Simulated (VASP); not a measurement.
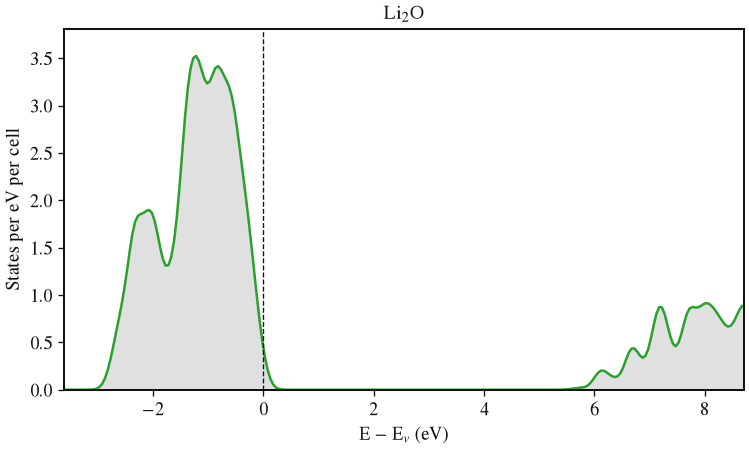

Density of states. Energies are counted from the top of the valence band. The curve is built from the levels of the k mesh with Gaussians 0.3 eV wide, which also blur the band edges.

System: Li2O, space group Fm-3m, 3 atoms in the cell.

Method: DFT, r2SCAN, plane waves, PAW, 10×10×10 k mesh, Gaussian smearing of 0.01 eV (VASP 6.6.1).

**Is there a gap at the Fermi level, and how wide?**

There is a gap; over the k points computed it is 5.73 eV (indirect; the smallest direct gap is 6.35 eV).

**How wide is the upper valence band?**

The upper group of valence states starts about 2.8 eV under the valence-band top, with a gap beneath it; it holds about 6 electrons a cell.

Run time: the r2SCAN single point behind this (3 atoms in its input) needed 42 s of wall time on one MPI rank of Intel Xeon Platinum 8488C. Command: `mpirun -np 1 vasp_std`. The host was shared with other jobs, which can slow a run.
